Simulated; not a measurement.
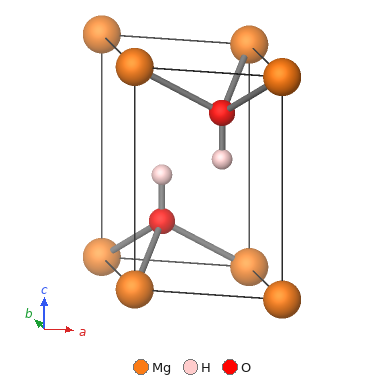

System: MgH₂O₂, space group P-3m1 (No. 164). The picture shows the cell.

Starting cell:
```
CELL_PARAMETERS angstrom
3.13371 0.00000 0.00000
-1.56685 2.71387 0.00000
0.00000 0.00000 4.61251
ATOMIC_POSITIONS crystal
Mg 0.00000 0.00000 0.00000
H 0.33333 0.66667 0.43326
H 0.66667 0.33333 0.56674
O 0.33333 0.66667 0.22488
O 0.66667 0.33333 0.77512
```

Computed with an electronic-structure code: Born effective charges by linear response at the zone centre, in units of the proton charge, Cartesian axes of the given cell; DFT, r2SCAN, plane waves, PAW. Level: r2SCAN, no spin polarisation.

- periodic directions: 3
- potentials: PAW
- wave cutoff: 500 eV
- k mesh: 9×9×4

Predict the mean Born effective charge of each atom. The cases: Mg; H 1; H 2; O 1; O 2.

The largest in size is that of Mg, 2.03 e, and the charges add up to 0.00 e. The diagonal components of each atom differ by at most 0.14 e.

| atom | mean Born effective charge (e) | Born charge xx (e) | Born charge zz (e) |
| --- | --- | --- | --- |
| Mg | 2.03 | 2.051 | 1.982 |
| H 1 | 0.41 | 0.440 | 0.336 |
| H 2 | 0.41 | 0.440 | 0.336 |
| O 1 | −1.42 | −1.465 | −1.326 |
| O 2 | −1.42 | −1.465 | −1.326 |

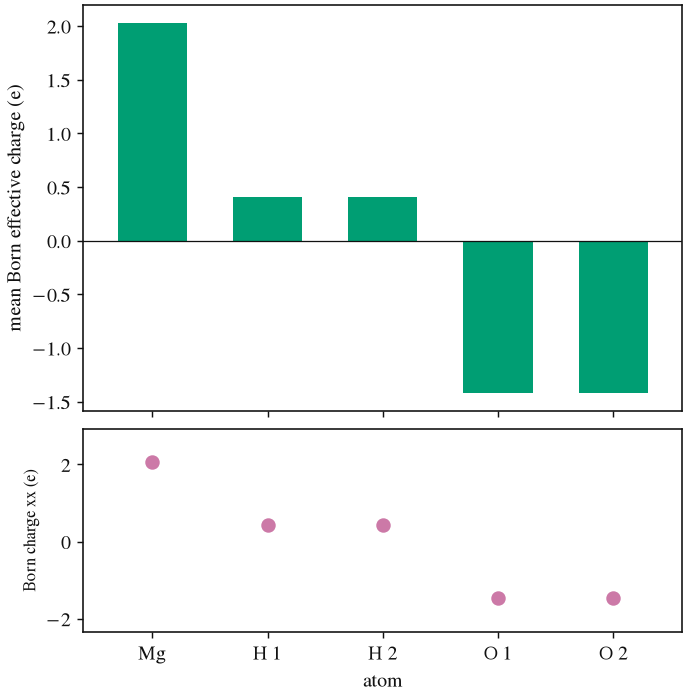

Caveats: empty bands loosely converged; reference bands not vouched for.
